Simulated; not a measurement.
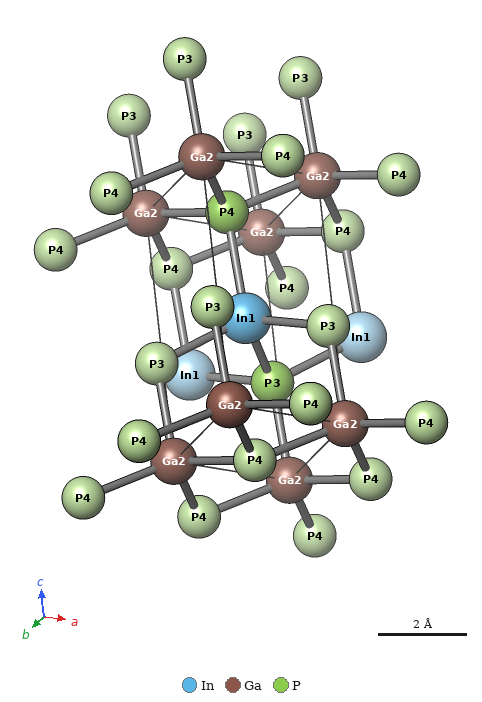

*The input geometry (ball-and-stick view of the reduced cell, seen at an oblique angle; neighbours outside the cell are drawn fainter; atoms are numbered from 1 in the order of the input).*

Near neighbours in the crystal (not all of them lie inside the picture): In has 4 P at 2.51 to 2.56 Å; Ga has 4 P at 2.36 to 2.44 Å; P has 1 Ga at 2.36 Å and 3 In at 2.51 Å; P has 3 Ga at 2.43 to 2.44 Å and 1 In at 2.56 Å.

Run report: InGaP2, band-structure calculation (part 1 of 2)

InGaP2 (4 atoms in the cell), computed with DFT, HSE06, plane waves, PAW, no spin polarisation (unnamed code).

The structure derives from a Materials Project entry. The geometry comes from this level: r2SCAN (a point of a series of strains). It belongs to a series of runs on one base structure; here: uniaxial_x strain +0.7%. Figures and captions count atoms from 1; the log counts them from 0 in places.

**What the program printed**
```
Warning: output.stress: scf.convergence.dr2_threshold = 1e-7 eV (the SCF's general default) is looser than the 4e-10 eV advised for a printed stress (1e-10 eV for each atom of the cell: 4). What an SCF threshold leaves in a stress goes as its square root, and in the free energy as the threshold itself, and one threshold admits the most on a small cell: of the crystals measured, under no hybrid functional and no lock of the moments, on runs that ended without the residual-converged pass, on stresses that held no estimate of that error, the worst erred by over 100 MPa in a component at 1e-7 eV an atom and by under 5 at 1e-10. Set scf.convergence.dr2_threshold to 4e-10 eV or tighter. The threshold is an SCF's pass mark: one that does not reach it within its budget of iterations ends unconverged, or closes short of it on a stop that the run arms, and scf.convergence.dr2_threshold's page says what that costs each kind of run
Warning: output.stress: scf.exx.energy_threshold = 1e-6 eV is looser than the 4e-8 eV advised for a stress under a hybrid functional (1e-8 eV for each atom of the cell: 4). Every SCF of the exchange loop can meet its threshold on dr2 while the loop round them stops early: no threshold on dr2 bounds what that leaves in the stress. Set scf.exx.energy_threshold to 4e-8 eV or tighter. The threshold is the loop's pass mark: a loop that does not reach it within its budget of cycles ends unconverged, and scf.exx.energy_threshold's page has the law
basis.fft_grid_basis auto: the FFT boxes are laid along the combinations [[1, -1, 0], [0, 1, 0], [0, -1, 1]] of the cell's own vectors, 4.044, 6.985 and 4.022 Å long. The dense box has 30×48×27 points. Along the cell's own vectors, as sized, it would have 48×48×48, 2.84 times as many. Of the 2 symmetry operations that the crystal satisfies within crystal.symmetry.tolerance (time reversal apart; of a slab, those that keep its plane) the dense box along the cell's own vectors carries 2, and the one as laid loses 1 of those. basis.fft_grid_basis: typed keeps the cell's own vectors: state it where this run's energies or levels are differenced outside the engine with another run's, or held beside a run that keeps those vectors. Those combinations have planes normal to reciprocal vector 3, as the cell's own vectors have. Each planar average written beside output.write_density, output.write_potential has a row for each plane of the box: 27. The volumetric files lie along those combinations, not along the cell's own vectors: a cube or XSF file states them, and fields.json those of NumPy files.
scf.n_extra_bands = 5 over 18 filled bands (N_el = 36.0): the run solves 23 bands
Engine: dft, aarch64-unknown-linux-gnu
Pseudopotentials: kind: paw
Pseudopotential: In, paw, valence charge 13, recommended cutoff 420 eV (normal), In.paw
Pseudopotential: Ga, paw, valence charge 13, recommended cutoff 420 eV (normal), Ga.paw
Pseudopotential: P, paw, valence charge 5, recommended cutoff 420 eV (normal), P.paw
Functional definition: HSE06
  parameter a = 0.25
  parameter omega = 0.11/bohr
  exchange = pbe_x - a*pbe_x_sr(omega) + a*exact_x_sr(omega)
  correlation = pbe_c
davidson cushion auto → on  (no smearing: the cushion is to keep the highest requested band from converging to the state above it; pin scf.eigensolver.cushion to override)
Crystal: 4 atoms, lattice volume = 92.592 Å³
Basis set: ecut = 420 eV, 1805 PW (Γ), FFT grids on a1−a2, a2, −a2+a3, exchange–correlation on 60×96×54 points (8 copies of the dense FFT grid, shifted against one another)
Bands: 23, of which v1, the nominal top of the filled ones, is band 18 counted from 1 (17 counted from 0)
Symmetry: 2 space group operations
Space group: Cm (ITA 8), of the structure as read, at distance tolerance 4.5e-5 Å
k-points: 68 of 216 (time reversal used)
Non-local potential: In, projectors of the file, l = 0: 2, l = 1: 2, l = 2: 2, l = 3: 2
Non-local potential: Ga, projectors of the file, l = 0: 2, l = 1: 2, l = 2: 3, l = 3: 1
Non-local potential: P, projectors of the file, l = 0: 2, l = 1: 2, l = 2: 2
PAW form: soft (Blöchl's): semilocal exchange-correlation on the pseudo side does not see the compensation charge
PAW frozen core: In, regenerated for the run's functional, and the local potential with it (the file was generated under x = pbe(κ = 0.804, μ = 0.2195149727645171), c = pbe(β = 0.06672455060314922))
PAW frozen core: Ga, regenerated for the run's functional, and the local potential with it (the file was generated under x = pbe(κ = 0.804, μ = 0.2195149727645171), c = pbe(β = 0.06672455060314922))
PAW frozen core: P, regenerated for the run's functional, and the local potential with it (the file was generated under x = pbe(κ = 0.804, μ = 0.2195149727645171), c = pbe(β = 0.06672455060314922))
PAW one-centre angular grid: In, 590 points (default); XC on 64 Gauss nodes
PAW one-centre angular grid: Ga, 590 points (default); XC on 64 Gauss nodes
PAW one-centre angular grid: P, 110 points (default); XC on 64 Gauss nodes
Initial density: superposition of atomic densities (neutral atoms: chi_scale 0, normalization atom), corrected by the library's trained network
Initial wavefunctions: pseudopotential atomic-orbital guess
Functional: x = pbe(κ = 0.804, μ = 0.2195149727645171), c = pbe(β = 0.06672455060314922), warm-up for x = pbe(κ = 0.804, μ = 0.2195149727645171) + 0.25 (exact − pbe) at short range (hse, ω = 0.20786987370883472 Å⁻¹), c = pbe(β = 0.06672455060314922); HSE06 as pw.x's `hse` composes it (authors' and Libxc's form: `xc: wpbeh`)
SCF iter   1: F=—  HF=-10893.396827 eV  |F-HF|=—  |Δ(HF+E_count)|=         —  Δρ=1.87e-3  dr2=7.60e-3  ethr=1.77e-3  ⟨swp⟩=8.8  Hψ=7789  notcnv=0
preconditioner: auto → none  [insulator: Δε(μ)=0.656 eV  Ē_g=13.902 eV  n_scr=22 (ndim 8)  ℏωp=23.2 eV  f_vac=0.018]
SCF iter   2: F=—  HF=-10893.396737 eV  |F-HF|=—  |Δ(HF+E_count)|=   8.96e-5  Δρ=7.22e-4  dr2=1.26e-3  ethr=2.11e-5  ⟨swp⟩=4.8  Hψ=5422  notcnv=0
SCF iter   3: F=—  HF=-10893.396529 eV  |F-HF|=—  |Δ(HF+E_count)|=   2.09e-4  Δρ=2.66e-4  dr2=1.42e-4  ethr=3.50e-6  ⟨swp⟩=4.0  Hψ=4173  notcnv=0
SCF iter   4: F=-10893.396583 eV  HF=-10893.396569 eV  |F-HF|=1.39e-5  |Δ(HF+E_count)|=   4.08e-5  Δρ=1.32e-4  dr2=2.45e-5  ethr=3.94e-7  ⟨swp⟩=3.9  Hψ=4521  notcnv=0
SCF 1 stopped early in 4 iterations: F = -10893.396583 eV  dr2 = 2.45e-5
  greatest PAW one-centre occupation: 0.994 electrons in one spin orbital (limit 2), on the Ga atom at site 1 (counted from 0), in its partial waves of l = 2
Initial density: handed on by an earlier stage of this run
Initial wavefunctions: those handed on with the density
Functional: x = pbe(κ = 0.804, μ = 0.2195149727645171) + 0.25 (exact − pbe) at short range (hse, ω = 0.20786987370883472 Å⁻¹), c = pbe(β = 0.06672455060314922); HSE06 as pw.x's `hse` composes it (authors' and Libxc's form: `xc: wpbeh`)
Exchange kernel: α = 0.2500, screened, ω = 0.2079 Å⁻¹, Wigner–Seitz truncation, v(0) = 1046.7953 eV·Å³, q-mesh 6×6×6, nearest image of the exchange supercell L = 24.13 Å, pair-density grid 24×45×24, without the augmentation charges, whose exchange is taken in its separable form by FFT convolution over the k-point mesh (the finest that the files' search goes to), smooth part of the exact exchange by density-matrix convolution
Frozen-core exchange: fock
SCF iter   1: F=—  HF=-10898.964196 eV  |F-HF|=—  |Δ(HF+E_count)|=         —  Δρ=9.52e-3  dr2=3.62e-2  ethr=6.81e-7  ⟨swp⟩=8.2  Hψ=9512  notcnv=0
preconditioner: auto → none  [insulator: Δε(μ)=1.359 eV  Ē_g=16.232 eV  n_scr=22 (ndim 8)  ℏωp=23.2 eV  f_vac=0.014]
SCF iter   2: F=—  HF=-10898.948440 eV  |F-HF|=—  |Δ(HF+E_count)|=   1.58e-2  Δρ=2.18e-3  dr2=4.41e-3  ethr=6.81e-7  ⟨swp⟩=5.0  Hψ=6934  notcnv=0
SCF iter   3: F=—  HF=-10898.961610 eV  |F-HF|=—  |Δ(HF+E_count)|=   1.32e-2  Δρ=2.43e-3  dr2=2.39e-3  ethr=6.81e-7  ⟨swp⟩=5.0  Hψ=6809  notcnv=0
SCF iter   4: F=—  HF=-10898.961239 eV  |F-HF|=—  |Δ(HF+E_count)|=   3.71e-4  Δρ=7.86e-4  dr2=2.50e-4  ethr=6.81e-7  ⟨swp⟩=4.0  Hψ=5259  notcnv=0
SCF iter   5: F=—  HF=-10898.961554 eV  |F-HF|=—  |Δ(HF+E_count)|=   3.15e-4  Δρ=3.04e-4  dr2=1.24e-4  ethr=6.31e-7  ⟨swp⟩=4.1  Hψ=4346  notcnv=0
SCF iter   6: F=—  HF=-10898.961533 eV  |F-HF|=—  |Δ(HF+E_count)|=   2.05e-5  Δρ=1.00e-4  dr2=5.89e-5  ethr=3.39e-7  ⟨swp⟩=4.0  Hψ=4703  notcnv=0
iter 7 solved again at ethr=4.22e-9 eV; its pass at ethr=1.57e-7 eV (dr2=1.52e-6 eV) is discarded
SCF iter   7: F=-10898.961517 eV  HF=-10898.961518 eV  |F-HF|=1.27e-6  |Δ(HF+E_count)|=   1.51e-5  Δρ=2.01e-5  dr2=3.83e-6  ethr=4.22e-9  ⟨swp⟩=3.2  Hψ=7849  notcnv=0
SCF 2 stopped early in 7 iterations: F = -10898.961517 eV  dr2 = 3.83e-6
  Residual-converged pass: ⟨swp⟩=4.0  Hψ=4763  notcnv=0  max |occ|·‖R‖ = 6.7e-6 eV (tolerance 6.7e-6 eV)  dr2=3.73e-6  dr2_onsite=7.17e-8  max |Δocc| = 0.0e0
  greatest PAW one-centre occupation: 0.995 electrons in one spin orbital (limit 2), on the Ga atom at site 1 (counted from 0), in its partial waves of l = 2
hybrid outer 1: dexx = +1.530e-2 eV, tail = 3.47e-5 eV
Exchange kernel: α = 0.2500, screened, ω = 0.2079 Å⁻¹, Wigner–Seitz truncation, v(0) = 1046.7953 eV·Å³, q-mesh 6×6×6, nearest image of the exchange supercell L = 24.13 Å, pair-density grid 24×45×24, without the augmentation charges, whose exchange is taken in its separable form by FFT convolution over the k-point mesh (the finest that the files' search goes to), smooth part of the exact exchange by density-matrix convolution
Frozen-core exchange: fock
SCF iter   1: F=—  HF=-10898.961250 eV  |F-HF|=—  |Δ(HF+E_count)|=         —  Δρ=3.84e-5  dr2=2.07e-6  ethr=4.82e-7  ⟨swp⟩=3.1  Hψ=3867  notcnv=0
preconditioner: auto → none  [insulator: Δε(μ)=1.425 eV  Ē_g=16.126 eV  n_scr=22 (ndim 8)  ℏωp=23.2 eV  f_vac=0.014]
SCF iter   2: F=—  HF=-10898.961250 eV  |F-HF|=—  |Δ(HF+E_count)|=   5.05e-8  Δρ=1.31e-5  dr2=2.26e-7  ethr=4.51e-9  ⟨swp⟩=4.1  Hψ=5111  notcnv=0
SCF iter   3: F=—  HF=-10898.961251 eV  |F-HF|=—  |Δ(HF+E_count)|=   9.37e-7  Δρ=9.78e-6  dr2=1.25e-7  ethr=2.59e-10  ⟨swp⟩=5.3  Hψ=5805  notcnv=0  defer=3
SCF iter   4: F=—  HF=-10898.961251 eV  |F-HF|=—  |Δ(HF+E_count)|=   3.07e-8  Δρ=1.76e-6  dr2=5.61e-9  ethr=2.59e-10  ⟨swp⟩=3.0  Hψ=4040  notcnv=0
SCF iter   5: F=-10898.961251 eV  HF=-10898.961251 eV  |F-HF|=1.56e-9  |Δ(HF+E_count)|=   2.26e-8  Δρ=1.52e-6  dr2=2.75e-9  ethr=6.63e-12  ⟨swp⟩=5.6  Hψ=6249  notcnv=0  defer=22
SCF 3 converged in 5 iterations: F = -10898.961251 eV  dr2 = 2.75e-9
  Residual-converged pass: ⟨swp⟩=3.0  Hψ=3433  notcnv=0  max |occ|·‖R‖ = 6.2e-7 eV (tolerance 6.3e-7 eV)  dr2=2.75e-9  dr2_onsite=1.26e-10  max |Δocc| = 0.0e0
```

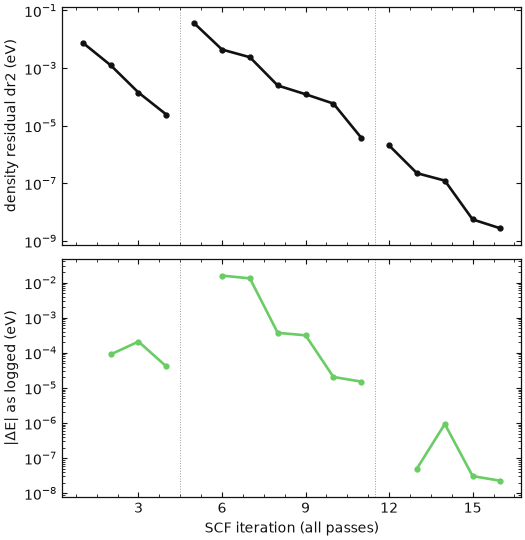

*Convergence of the self-consistent field: density residual dr2 and size of the energy change against the SCF iteration. The run starts with a semilocal functional; after that each stretch between dotted lines is one SCF of the hybrid functional between two exact rebuilds of the exchange operator by the outer loop. Early passes are stopped at a loose threshold.*

The passes take 4, 7 and 5 iterations.

```
hybrid outer 2: dexx = +1.031e-6 eV, tail = 2.09e-8 eV, Δε = 2.26e-3 eV (about 6.24e-5 eV left of the loop's levels), ΔF = 4.70e-3 eV/Å (tail 5.32e-4)
NSCF: frozen V_eff on 8 k-points
hybrid SCF converged: 2 outer / 12 inner (+4 warm-up), last move |dexx| = 1.03e-6 eV, tail = 2.09e-8 eV
Stability not checked: this state was not tested for a lower state beside it, because the functional holds exact exchange (a hybrid, or Hartree-Fock), whose exchange loop this test does not read (fock_operator; see scf.lower_state_search)
Free energy (F): -10898.961251 eV
Frozen-core exchange: fock
Harris-Foulkes:  -10898.961251 eV  (|F-HF|=1.56e-9)
Internal energy: -10898.961251 eV  (E = F + TS)
E sigma→0 (E₀):  -10898.961251 eV
Fermi energy:    6.500596 eV
--- Per-component energies (eV) ---
  E_band       = -183.494919
  E_kinetic    = 497.665694
  E_local      = -3644.051419  (includes V_loc(G=0)·N_el)
  E_nonlocal   = 861.349575
  E_hartree    = 1593.381438
  E_xc         = -325.830763
  E_vxc        = -223.461579  (∫ρ·V_xc dr)
  E_exx        = -96.603240  (= α·E_x^exact, valence–valence)
  E_paw        = -7276.690718  (= ΣΔE_a)
  E_vpaw       = -668.552771  (= ΣTr[D̂ρ^β])
  E_aug_tail   = -0.000083  (compensation charges beyond the density's cutoff)
  E_ewald      = -2508.653905
  E_core_change = 0.472171  (= ΣΔE_core)
  E_smearing   = -0.000000  (= −TS)
  E_closure    = -0.000000  (closes the sum)
  Σ components = -10898.961251   (vs F -10898.961251, Δ=0.00e0)
--- Forces (eV/Å), atoms counted from 1 ---
  atom   1  In     0.00000000    -0.00266387    -0.00567036
  atom   2  Ga     0.00000000     0.00235955    -0.02634390
  atom   3  P      0.00000000     0.00248360     0.08028401
  atom   4  P      0.00000000    -0.00218472    -0.04826564
  max |Σ_I F_I| component: 5.43e-6 eV/Å
--- Stress (GPa, compression-positive) ---
       -0.898738       0.000000       0.000000
        0.000000      -0.233556       0.085717
        0.000000       0.085717      -0.170657
  P = ⅓ Tr σ = -0.4343 GPa (-4.343 kbar)
--- Band table (eV; the first three rows and the last of 68) ---
  k-point 0: bands = ["-10.8670", "-10.8165", "-10.8162", "-10.7521", "-10.7513", "-9.5009", "-9.4429", "-9.4416", "-9.2802", "-9.2802", "-6.7150", "-4.6959", "-0.2723", "5.1530", "5.1940", "6.2998", "6.4540", "6.5006", "7.9266", "8.9430", "11.0893", "11.1427", "11.2207"]
  k-point 1: bands = ["-10.8640", "-10.8222", "-10.8106", "-10.7547", "-10.7504", "-9.5170", "-9.4396", "-9.4245", "-9.2904", "-9.2776", "-6.3901", "-4.4853", "-0.0754", "3.5756", "4.5602", "4.8159", "5.8785", "5.8797", "9.2855", "10.0316", "10.7895", "11.7119", "11.9469"]
  k-point 2: bands = ["-10.8621", "-10.8300", "-10.8002", "-10.7596", "-10.7473", "-9.5696", "-9.4141", "-9.3938", "-9.3072", "-9.2658", "-5.5027", "-4.0807", "0.0118", "1.9659", "2.5159", "4.2921", "4.6633", "5.0117", "9.3222", "10.1763", "11.1477", "12.7624", "12.8851"]
  k-point 67: bands = ["-10.8665", "-10.8162", "-10.8160", "-10.7520", "-10.7512", "-9.5040", "-9.4434", "-9.4421", "-9.2804", "-9.2804", "-6.1043", "-5.7647", "2.2804", "2.6500", "5.4020", "5.4370", "6.0315", "6.0851", "8.4556", "9.6880", "11.6162", "11.6736", "12.2289"]
```

Run time: the HSE06 single point behind this (4 atoms in its input) took 4.9 min of wall time on 4 threads of Arm Neoverse V1, with a peak memory of 3.6 GiB. Launch command: `dft run input.yaml --threads 4 --pin off --max-ram 4608MiB --backend cpu --events-out ev --progress --plain --runs-dir out`. The host was shared, and the unnamed code was a development build.
